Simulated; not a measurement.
System: MgO, space group P6_3mc (No. 186).

Starting cell:
```xyz
4
Lattice="3.3078 0.0000 0.0000 -1.6539 2.8646 0.0000 0.0000 0.0000 4.9829" Properties=species:S:1:pos:R:3 pbc="T T T"
Mg    0.0000    1.9098    0.0108
Mg    1.6539    0.9549    2.5022
O     0.0000    1.9098    2.0053
O     1.6539    0.9549    4.4968
```

Computed with an electronic-structure code: homogeneous strain of a crystal along one Voigt pattern with engineering shear, fractional coordinates fixed, by plane-wave density functional theory with PAW datasets, free energies less that of the undisturbed cell; scalar-relativistic. Level: PBE, no spin polarisation.

| setting | value |
| --- | --- |
| wave cutoff | 420 eV |
| k mesh | 9×9×6 |
| occupations | Gaussian |
| smearing width | 0.05 eV |
| k shift | (0, 0, 0) (mesh steps) |
| start | as given |
| strain pattern | (0, 0, 0, 1, 0, 0) (xx yy zz yz xz xy with engineering shear) |

Predict the energy change and tensile stress summed over the strain pattern against strain. The strain takes the values −0.020, −0.010, 0.000, 0.005, 0.015.

The energy change is 1.12 meV/atom at strain −0.020 and 0.65 meV/atom at 0.015; the lowest computed point is at strain 0.000 (0.00 meV/atom), and no other minimum shows among the points. The tensile stress summed over the strain pattern rises from −1.464 GPa at strain −0.020 to 1.098 GPa at 0.015, and changes sign near 0.000.

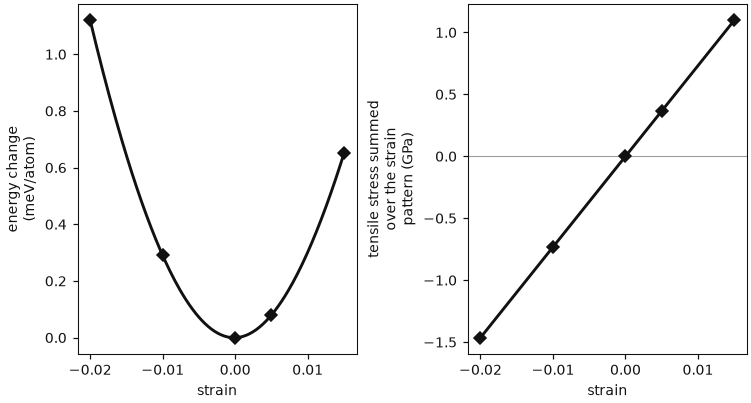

Caveats: odd k mesh can miss points on the zone edge; reference crystal is not relaxed.

Cost: 5 of the runs behind this (PBE single point; inputs of 4 atoms) needed 3.7 to 10 s of wall time each (median 10 s), on one thread (processor not recorded). The program was a development build.
